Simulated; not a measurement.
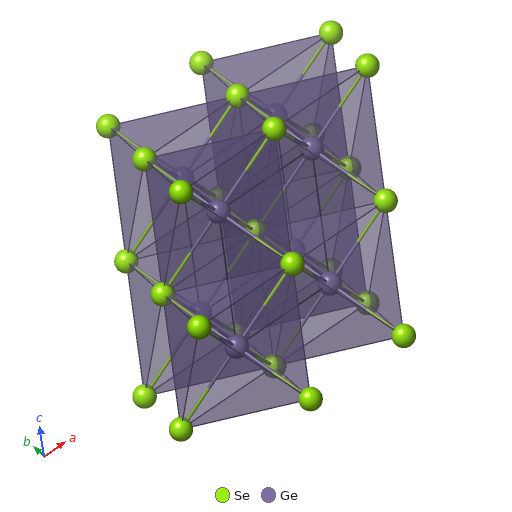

System: GeSe, space group Fm-3m (No. 225). The picture shows the cell.

Input of the run:
```
crystal:
  lattice:
    - [0.0, 2.8084536552, 2.8084536552]
    - [2.8084536552, 0.0, 2.8084536552]
    - [2.8084536552, 2.8084536552, 0.0]
  atoms:
    - { symbol: Se, position: [0.5, 0.5, 0.5] }
    - { symbol: Ge, position: [0.0, 0.0, 0.0] }
hamiltonian:
  xc: lda
  pseudopotentials: { kind: paw }
kpoints:
  mp_grid: { grid: [6, 6, 6] }
scf:
  occupations: { method: fermi_dirac, width: 0.05 }
output:
  forces: true
  stress: true
elastic:
  mode: relaxed_ion
  stencil: two_point
```

Launched with:
```bash
dft run input.yaml --threads 2 --pin off --max-ram 5632MiB --backend cpu --events-out ev --progress --plain --runs-dir out
```

Method: plane-wave DFT, no spin polarisation; elastic constants in Voigt order on the axes of the given cell. Level: LDA.

- k mesh: 6×6×6
- occupations: Fermi–Dirac
- smearing width: 0.05 eV
- potentials: built-in PAW
- wave cutoff: 420 eV
- density cutoff: 1680 eV
- program settings: xc grid level 1

What does the calculation give for the sound velocities against the direction of travel in the xy and xz planes, from the elastic constants and the density?

Along x the longitudinal wave runs at 5.10 km/s and the transverse ones at 1.97 and 1.97 km/s, the same along y and z; along x + y they run at 4.20, 3.49 and 1.97 km/s (density 5.68 g/cm³). Over all directions E runs from 58 to 147 GPa, a ratio of 2.5, a strong anisotropy. E is 147 GPa along x, y and z alike, and 58 GPa along the body diagonal x + y + z. The Hill averages are K = 55 GPa and G = 36 GPa; K/G = 1.55.

Stiffness matrix C (GPa), Voigt order:
```csv
,xx,yy,zz,yz,xz,xy
xx,147.6,9.1,9.1,0.0,0.0,0.0
yy,9.1,147.6,9.1,0.0,0.0,0.0
zz,9.1,9.1,147.6,0.0,0.0,0.0
yz,0.0,0.0,0.0,22.0,0.0,0.0
xz,0.0,0.0,0.0,0.0,22.0,0.0
xy,0.0,0.0,0.0,0.0,0.0,22.0
```

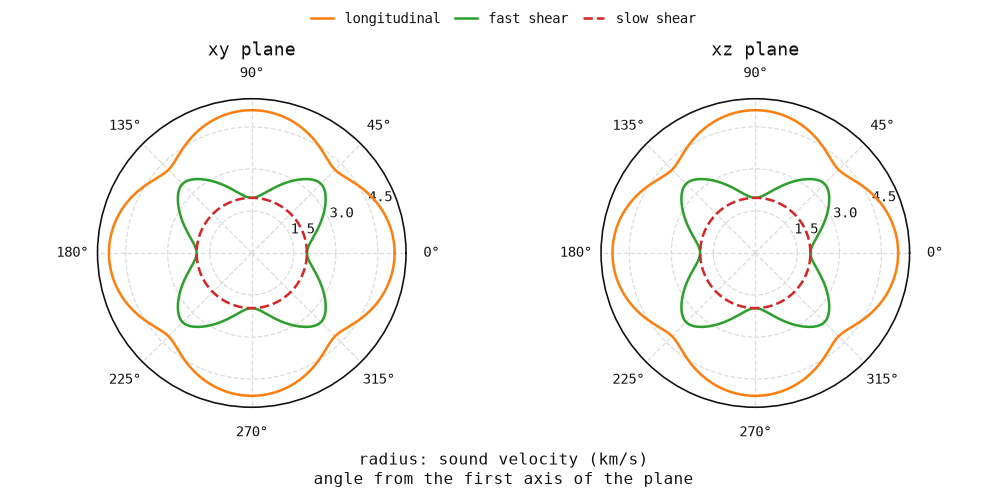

Caveats: cell stressed by over 3 GPa.

Run time: the LDA elastic-constant run behind this (2 atoms in its input) took 3.3 s of wall time on 2 threads of Intel Xeon Platinum 8488C (Sapphire Rapids), with a peak memory of 0.42 GiB. The host was shared, so the time is rough. The program was a development build.
